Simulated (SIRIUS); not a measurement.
**A series of single points on TiO2**

System: TiO2 (P4₂/mnm, 6 atoms in the cell).
Method: Kohn-Sham DFT of a periodic cell, PBEsol, dojo-sr-pbesol-0.4.1-standard, no spin polarisation (SIRIUS 7.12.0).

The 7 runs differ only in the geometry, by an even scaling of the cell at fixed fractional positions. The structure derives from a Materials Project entry.

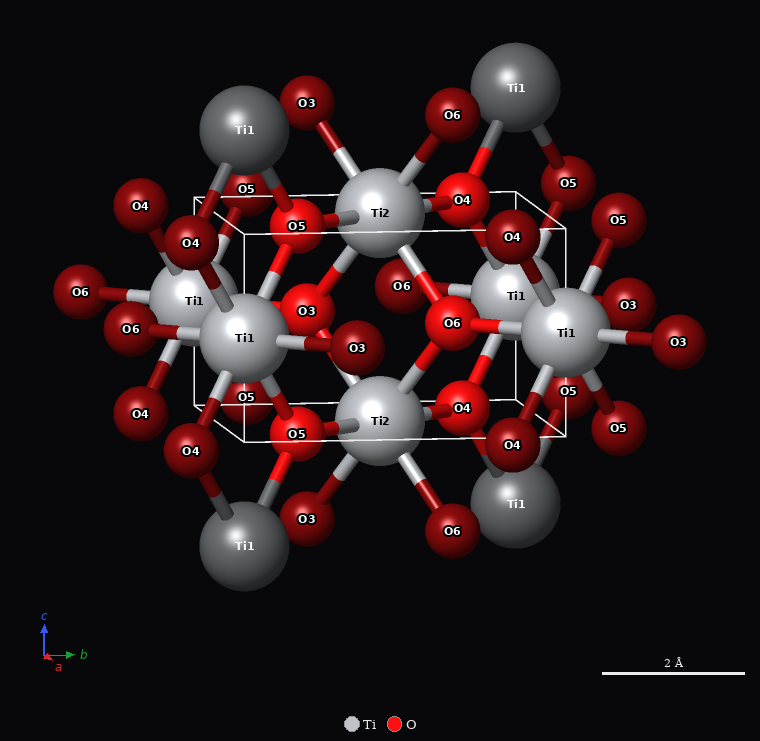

Figure 1. The structure of run 4 (ball-and-stick view of the cell of the calculation, seen at an oblique angle; neighbours outside the cell are drawn fainter; atoms are numbered from 1 in the order of the input). An atom can appear more than once, as a periodic image.

**Input of run 4**
```
{
  "control": {
    "processing_unit": "cpu",
    "verbosity": 2,
    "num_bands_to_print": 34,
    "print_forces": true,
    "print_stress": true
  },
  "parameters": {
    "electronic_structure_method": "pseudopotential",
    "xc_functionals": ["XC_GGA_X_PBE_SOL", "XC_GGA_C_PBE_SOL"],
    "gk_cutoff": 9.2,
    "pw_cutoff": 18.4,
    "ngridk": [6, 6, 9],
    "shiftk": [0, 0, 0],
    "smearing": "fermi_dirac",
    "smearing_width": 0.0018374661,
    "num_bands": 34,
    "num_mag_dims": 0,
    "num_dft_iter": 100,
    "energy_tol": 1e-08,
    "density_tol": 1e-06
  },
  "iterative_solver": {
    "type": "davidson",
    "min_tolerance": 1e-10
  },
  "mixer": {
    "type": "anderson",
    "beta": 0.7,
    "max_history": 8
  },
  "settings": {
    "tol_ne": 1e-10,
    "pseudo_grid_cutoff": 6.5
  },
  "unit_cell": {
    "lattice_vectors": [
      [8.692432760003, 0.0, 0.0],
      [0.0, 8.692432760003, 0.0],
      [0.0, 0.0, 5.592103172679]
    ],
    "atom_coordinate_units": "lattice",
    "atom_types": ["Ti", "O"],
    "atom_files": {
      "Ti": "Ti.json",
      "O": "O.json"
    },
    "atoms": {
      "Ti": [
        [0.0, 0.0, 0.5],
        [0.5, 0.5, 0.0]
      ],
      "O": [
        [0.30432132, 0.30432132, 0.5],
        [0.19567868, 0.80432132, 0.0],
        [0.80432132, 0.19567868, 0.0],
        [0.69567868, 0.69567868, 0.5]
      ]
    }
  }
}
```

Command:
```bash
upf_to_json Ti.upf
upf_to_json O.upf
OMP_NUM_THREADS=4 sirius.scf --input=sirius.json --output=out.json --task=0
```

Run 5 differs from it as follows:
```diff
-      [8.692432760003, 0.0, 0.0],
-      [0.0, 8.692432760003, 0.0],
-      [0.0, 0.0, 5.592103172679]
+      [8.750000217505, 0.0, 0.0],
+      [0.0, 8.750000217505, 0.0],
+      [0.0, 0.0, 5.629138047757]
```

**Results, with one run withheld**

| run | volume per atom (Å³) | free energy per atom, from the lowest run given (meV) | pressure (GPa) | gap on the mesh (eV) |
| --- | --- | --- | --- | --- |
| 1 | 9.809 | 18.70 | 13.11 | 2.00 |
| 2 | 10.018 | 5.60 | 7.03 | 1.95 |
| 3 | 10.227 | 0.00 | 1.57 | 1.90 |
| 4 | 10.435 | 1.15 | −3.33 | 1.85 |
| 5 | 10.644 | ? | ? | ? |
| 6 | 10.853 | 21.02 | −11.70 | 1.75 |
| 7 | 11.062 | 38.58 | −15.26 | 1.71 |

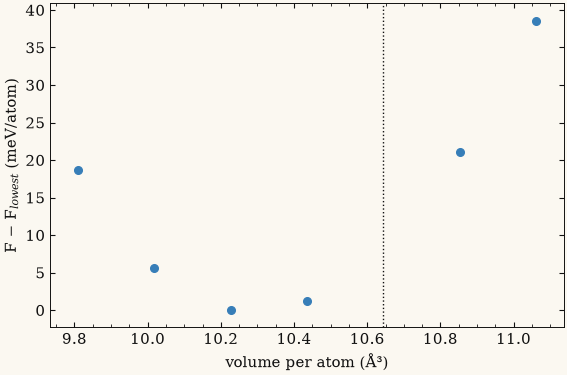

Figure 2. Free energy per atom of the runs given; the dotted line marks run 5.

What should run 5 give?

A cubic polynomial in V^(−2/3) (the Birch–Murnaghan form), fitted to the 6 runs given, misses them by at most 0.01 meV per atom. With x = V^(−2/3) − 0.21008 Å⁻², it reads F = 0.30733 − 1000.7 x + 3.9748e+05 x² + 2.6341e+05 x³ (meV per atom). At run 5 it gives 8.36 meV per atom, and the run itself gives 8.37. The slope of the fit gives a pressure −dF/dV of −7.69 GPa there, and the run prints −7.74 GPa. The two needn't agree exactly: the fit is approximate, and the printed stress carries an error of its own. The fit has its minimum at 10.293 Å³ per atom, where V d²F/dV² gives 246 GPa. Cell shape and fractional positions are held, so this is the stiffness under even scaling; the relaxed bulk modulus wasn't computed. The gap on the mesh goes, without turning, from 2.00 eV in run 1 to 1.71 eV in run 7; run 5 has 1.80 eV. These are gaps of this functional on this mesh, which can miss the band edges; they aren't the measured gap.

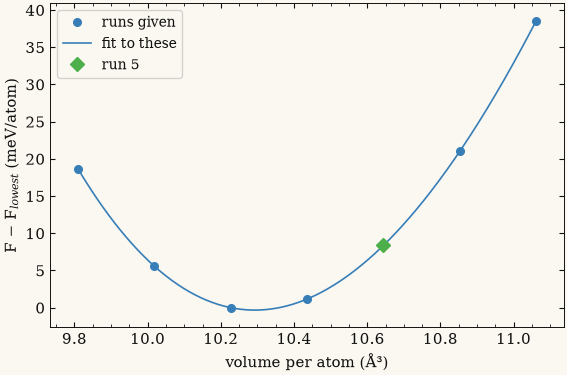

Figure 3. The fit and the withheld run.

**Some lines of the output (run 5)**
```
[...]
[find] Total energy                   :    -184.90298762 (Ha),    -369.80597524 (Ry)
[find] Free energy (E-TS)             :    -184.90298762 (Ha),    -369.80597524 (Ry)
[find] band gap (eV)                  :       1.80078676
[find] Efermi                         :       0.35228105
[find] Total energy                   :    -184.90298765 (Ha),    -369.80597530 (Ry)
[find] Free energy (E-TS)             :    -184.90298765 (Ha),    -369.80597530 (Ry)
[find] band gap (eV)                  :       1.80068672
[find] Efermi                         :       0.35228833
[find] Total energy                   :    -184.90298765 (Ha),    -369.80597531 (Ry)
[find] Free energy (E-TS)             :    -184.90298765 (Ha),    -369.80597531 (Ry)
[find] band gap (eV)                  :       1.80068841
[find] Efermi                         :       0.35228839
[find] band gap (eV)                  :       1.80068484
[find] Efermi                         :       0.35228832
```

Run times: 7 timed runs behind this (PBEsol single point; inputs of 6 atoms) took 3 to 3.3 min of wall time each (median 3.1 min), on 4 threads of Intel Xeon at 2.5 GHz (Skylake/Cascade Lake). The hosts were shared, so the times are rough.
